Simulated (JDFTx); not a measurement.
# Energy of OsSi along an even scaling of the cell

System: OsSi (Pm-3m, 2 atoms in the cell).
Method: Kohn-Sham DFT of a periodic cell, PBEsol, PseudoDojo-SR-PBEsol-0.4.1-standard, no spin polarisation (JDFTx 1.7.0 (patched build)).

The 7 runs differ only in the geometry, by an even scaling of the cell at fixed fractional positions. The structure derives from a Materials Project entry.

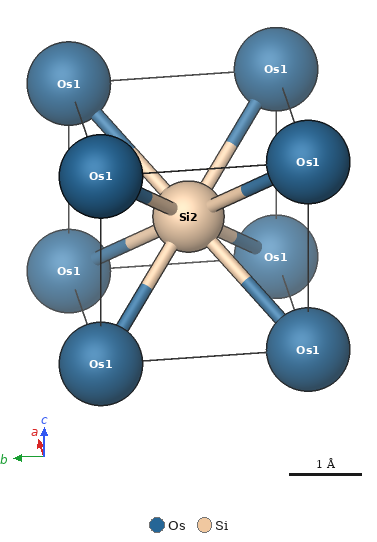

Figure 1. The structure of run 4 (ball-and-stick view of the cell of the calculation, seen at an oblique angle; atoms are numbered from 1 in the order of the input). An atom can appear more than once, as a periodic image.

### Input of run 4
```
lattice \
    5.5516166219     0.0000000000     0.0000000000 \
    0.0000000000     5.5516166219     0.0000000000 \
    0.0000000000     0.0000000000     5.5516166219
coords-type Lattice
ion Os     0.0000000000     0.0000000000     0.0000000000 1
ion Si     0.5000000000     0.5000000000     0.5000000000 1

ion-species pseudo/Os.upf
ion-species pseudo/Si.upf
elec-cutoff 37 296
elec-ex-corr gga-PBEsol
kpoint-folding 9 9 9
elec-smearing Fermi 0.0018374661
elec-n-bands 16
electronic-SCF nIterations 100 energyDiffThreshold 1e-09
electronic-minimize nIterations 30 energyDiffThreshold 1e-7
forces-output-coords Cartesian

dump-name run.$VAR
dump End Ecomponents EigStats BandEigs Kpoints Forces Stress
```

Command:
```bash
jdftx -c 1 -i SiOs.in -o SiOs.out
```

Lattice vectors (Å) and fractional positions of run 4:
```
   2.937789    0.000000    0.000000
   0.000000    2.937789    0.000000
   0.000000    0.000000    2.937789
Os  0.000000  0.000000  0.000000
Si  0.500000  0.500000  0.500000
```

Run 5 differs from it as follows:
```diff
-    5.5516166219     0.0000000000     0.0000000000 \
-    0.0000000000     5.5516166219     0.0000000000 \
-    0.0000000000     0.0000000000     5.5516166219
+    5.5883833664     0.0000000000     0.0000000000 \
+    0.0000000000     5.5883833664     0.0000000000 \
+    0.0000000000     0.0000000000     5.5883833664
```

### Results, with one run withheld

| run | volume per atom (Å³) | free energy per atom, from the lowest run given (meV) | pressure (GPa) |
| --- | --- | --- | --- |
| 1 | 11.917 | 43.80 | 20.82 |
| 2 | 12.170 | 17.40 | 12.66 |
| 3 | 12.424 | 3.24 | 5.35 |
| 4 | 12.677 | 0.00 | −1.17 |
| 5 | 12.931 | ? | ? |
| 6 | 13.185 | 21.66 | −12.09 |
| 7 | 13.438 | 44.43 | −16.61 |

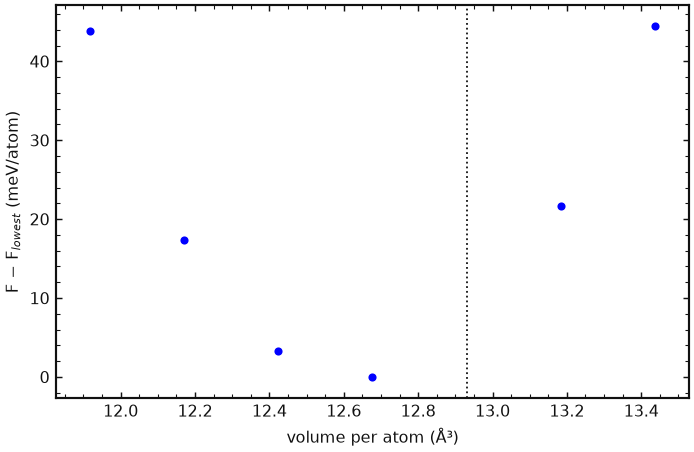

Figure 2. Free energy per atom of the runs given; the dotted line marks run 5.

What should run 5 give?

A cubic polynomial in V^(−2/3) (the Birch–Murnaghan form), fitted to the 6 runs given, misses them by at most 0.01 meV per atom. With x = V^(−2/3) − 0.18452 Å⁻², it reads F = −0.14759 + 221.53 x + 8.1512e+05 x² + 1.87e+06 x³ (meV per atom). At run 5 it gives 6.50 meV per atom, and the run itself gives 6.51. The slope of the fit gives a pressure −dF/dV of −6.94 GPa there, and the run prints −6.97 GPa. The fit has its minimum at 12.630 Å³ per atom, where V d²F/dV² gives 312 GPa: the bulk modulus at this level, since symmetry fixes the shape and the positions.

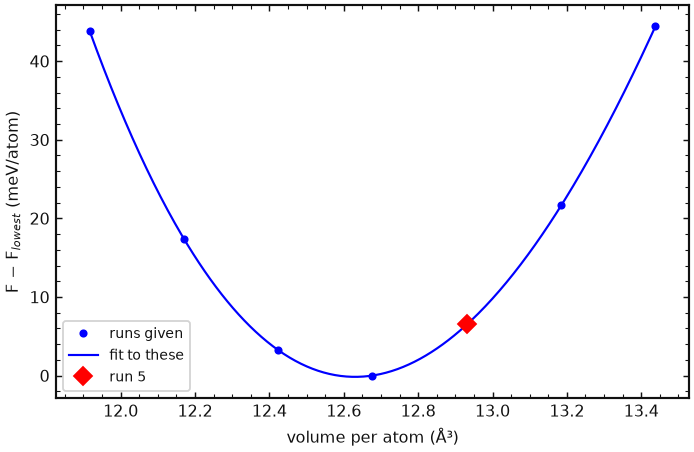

Figure 3. The fit and the withheld run.

### Some lines of the output (run 5)
```
[...]
unit cell volume = 174.525
     Etot =      -96.7211339558826495
        F =      -96.7212989368232456
	HOMO-LUMO gap: +0.011828
	Optical gap  : +0.029079 at state 2 ( [ +0.000000 +0.000000 +0.222222 ] spin 0 )
```

Notes: Spin–orbit coupling is left out, which matters for Os.

Time and hardware: 7 timed runs behind this (PBEsol equation of state; inputs of 2 atoms) took 24 to 27 s of wall time each (median 25 s), on one thread of Intel Xeon Platinum 8488C (Sapphire Rapids). The hosts were shared with other jobs, which can slow a run.
